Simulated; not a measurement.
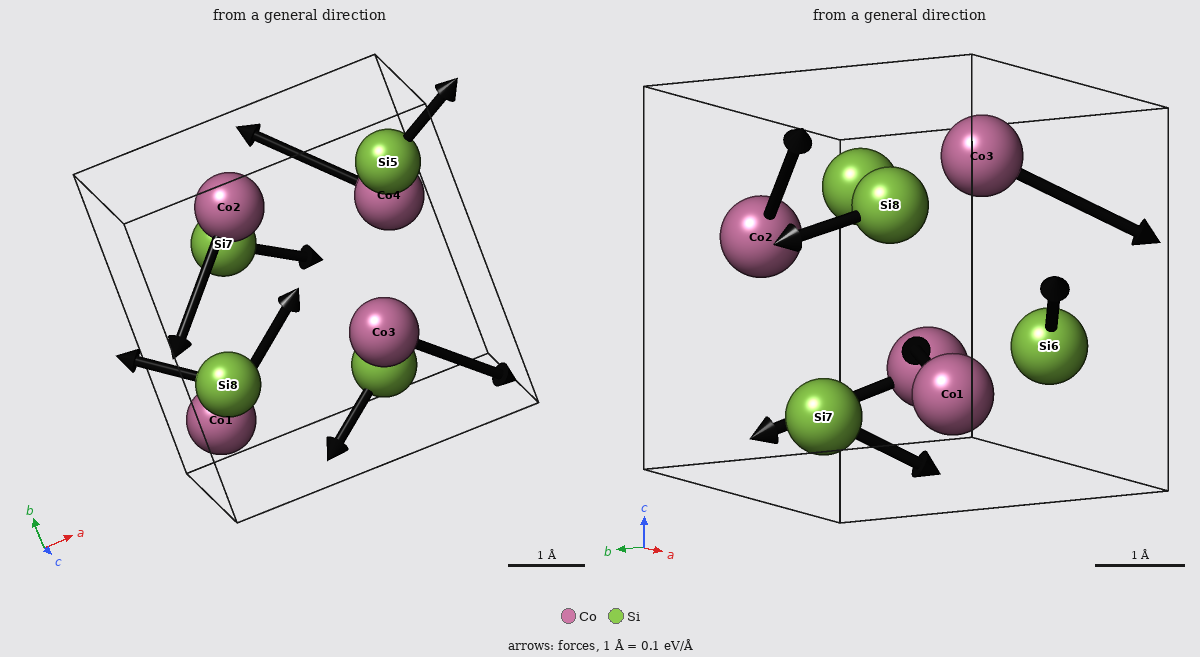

This spheres-only model is shown from two general directions. The outline marks the simulation cell. The arrows are the computed forces on the atoms.

System: CoSi. The calculation used DFT PBE, scalar-relativistic, plane waves, PAW, with 420 eV cutoff, Brillouin-zone sampling on a 10×10×10 mesh, Gaussian smearing of 0.15 eV, no spin polarisation (a spin-restricted run, not always the ground state).

**Is the structure at a minimum of the energy?**

No. The atoms still feel forces of up to about 0.18 eV/Å, above a usual threshold of 0.01 to 0.03 eV/Å.

**Which atom feels the largest force?**

All Co atoms, about 0.18 eV/Å.

**List the mean force on each species.**

Mean magnitudes: about Co 0.18 eV/Å, Si 0.12 eV/Å.

Starting structure: a structure as deposited in the Crystallography Open Database. The cell was then strained or its atoms displaced on purpose. It was run through an electronic-structure code as a DFT input.

Cost: the PBE single point behind this (8 atoms in its input) took 32 s on 2 threads of Intel Xeon at 2.7 GHz, with a peak memory of 0.85 GiB. The host was shared, so the time is rough. The program was a development build.
